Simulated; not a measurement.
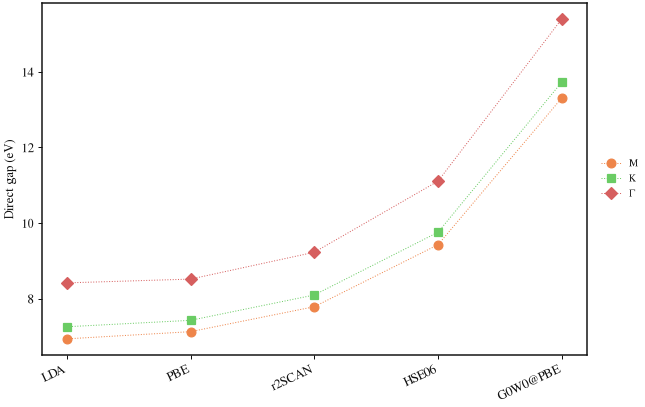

Direct gap at each named k point, by several methods on one cell of N, space group P6_3/mmc, 4 atoms in the cell, relaxed with r2SCAN+rVV10; a = 3.579 Å, c = 7.641 Å (hexagonal axes). All runs are without spin-orbit coupling and carry no moments. The smallest gap is indirect or lies off these points.

Question: Does G0W0@PBE open these direct gaps by one amount over PBE?

Answer: The shifts are +6.18 eV at M, +6.30 eV at K and +6.88 eV at Γ, and at points that aren't plotted +6.39 eV (L) and +6.50 eV (H): over the named points that both runs hold, a spread of 0.70 eV on a mean of 6.45 eV, so one shift doesn't describe them.

Question: How do the methods rank at M?

Answer: From low to high: LDA 6.94, PBE 7.13, r2SCAN 7.79, HSE06 9.43, G0W0@PBE 13.31 eV.

| method | program | M (eV) | K (eV) | Γ (eV) |
| --- | --- | --- | --- | --- |
| LDA | unnamed code | 6.94 | 7.26 | 8.42 |
| PBE | unnamed code | 7.13 | 7.43 | 8.52 |
| r2SCAN | unnamed code | 7.79 | 8.10 | 9.23 |
| HSE06 | unnamed code | 9.43 | 9.76 | 11.11 |
| G0W0@PBE | unnamed code | 13.31 | 13.73 | 15.40 |

Settings. LDA: built-in PAW set, 12×12×4 k mesh, 420 eV cutoff, fixed occupations. PBE: built-in PAW set, 12×12×4 k mesh, 420 eV cutoff, Fermi-Dirac smearing of 0.02 eV. r2SCAN: built-in PAW set, 12×12×4 k mesh, 500 eV cutoff, fixed occupations. HSE06: built-in PAW set, 6×6×2 k mesh, 420 eV cutoff, fixed occupations. G0W0@PBE: PBE, built-in PAW set, 6×6×2 k mesh, 420 eV cutoff, fixed occupations, G0W0 with empty bands 253, screening cutoff 120 eV and frequency treatment contour deformation.

These are five of the 8 methods that were run on this cell. The cell comes from a database of computed structures, and whether it is the stable form of this composition wasn't checked. LDA, r2SCAN and HSE06: the PAW data sets were made with another functional. LDA, GGA and most meta-GGA functionals understate gaps. HSE06: the k mesh is thin for exact exchange. G0W0@PBE: the k mesh is thin for GW. Over all k points computed the smallest gap is 6.89 eV in LDA, 7.08 eV in PBE, 7.73 eV in r2SCAN, 9.37 eV in HSE06 and 13.25 eV in G0W0@PBE, from the valence top at a point off the named ones to the conduction bottom at M. The GW values are at finite bands, cutoffs and mesh, short of the basis limit.

Timing: 5 timed runs behind this (inputs of 4 atoms) took 0.84 to 32 s of wall time each (median 2.1 s), on 2 threads of AMD EPYC 9R45 (Zen 5). Of these: LDA single point, 0.84 s; PBE band structure, 1.1 s; r2SCAN single point, 2.1 s; HSE06 single point, 18 s. Launch command: `dft run input.yaml --threads 2 --pin off --max-ram 2211MiB --backend cpu --events-out ev --progress --plain --runs-dir out`. This isn't a like-for-like benchmark. The hosts were shared, so the times are rough. The program was a development build.
